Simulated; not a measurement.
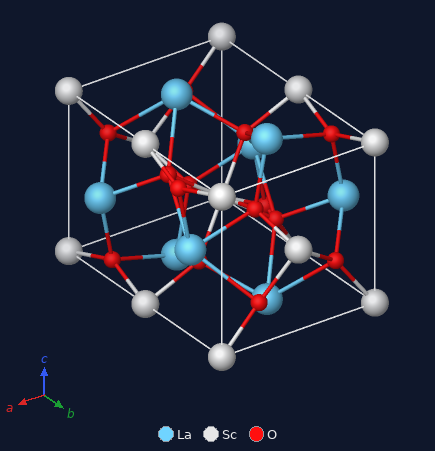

We look at a ball-and-stick model of the crystal along [111]. One conventional unit cell is framed, with atoms on its boundary repeated.

Cell dimensions are a = 5.80 Å, b = 8.10 Å, c = 5.69 Å, α = 90.00°, β = 90.00°, γ = 90.00°.

Connected in the drawing: La–O up to 3.04 Å, O–Sc up to 2.65 Å (cut-off distances).

The composition is LaScO3.

**Describe the coordination of Sc.**

Six O in an octahedral arrangement at about 2.1 Å.

**Is the bonded network molecular, chain-like, layered or three-dimensional?**

The bonds build a three-dimensional framework.

The model was built from a structure listed in the Materials Project. Earlier steps of the study may have refined or changed the cell and positions. A calculation with the program used it as input.

Timing: the run behind this (20 atoms in its input) took 64 s of wall time on one thread of Arm Neoverse V1. The host was shared with other jobs. The program was a development build.
